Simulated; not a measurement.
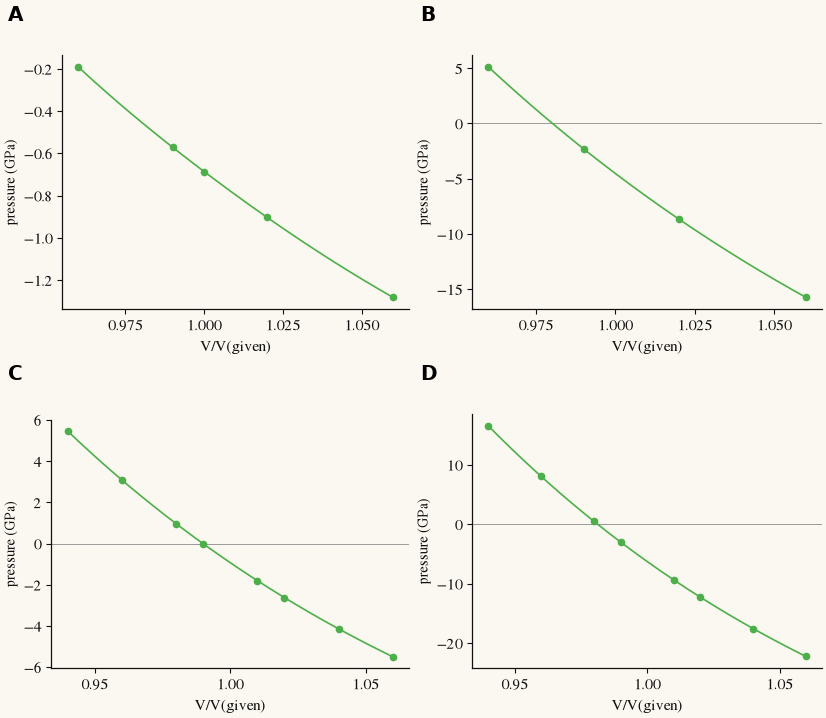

Each panel shows the pressure against V/V(given) for one of these solids: Li, P6_3/mmc (No. 194), 21.3 Å³/atom; Ru, P6_3/mmc (No. 194), 13.6 Å³/atom; SrO, Fm-3m (No. 225), 17.0 Å³/atom; ZrC, Fm-3m (No. 225), 13.0 Å³/atom.

How it was computed, with an electronic-structure code: periodic Kohn-Sham DFT of a crystal at fixed atoms, scaled to the stated factor times the given cell; pressure positive in compression, energy less spherical unpolarised free atoms. Level: PBEsol.

Which panel belongs to which solid?

Answer. A is Li (pressure from −1.282 GPa to −0.190 GPa); B is ZrC (pressure from −15.8 GPa to 5.1 GPa); C is SrO (pressure from −5.5 GPa to 5.5 GPa); D is Ru (pressure from −22.3 GPa to 16.6 GPa).

For Li, limits of the calculation: the volumes run don't bracket the minimum of the energy, so any equilibrium value is extrapolated; the atomic fractions, and in a volume scan the shape, are frozen while scaling, which makes layered, chain and framework solids too stiff.

For Ru, limits of the calculation: field gradient without spin-orbit coupling on heavy atoms; no gap: field gradients move with the k mesh; the atomic fractions, and in a volume scan the shape, are frozen while scaling, which makes layered, chain and framework solids too stiff.

For SrO, limits of the calculation: PAW files made with PBE.

Run times: 25 timed runs behind this (inputs of 2 atoms) took 1.2 to 15 s of wall time each (median 3.2 s), on one thread of various Arm Neoverse and Intel Xeon processors. Launch command: `dft run input.yaml --threads 1 --pin off --max-ram 3072MiB --backend cpu --events-out ev --progress --plain --runs-dir out`. The hosts were shared, and the program was a development build.
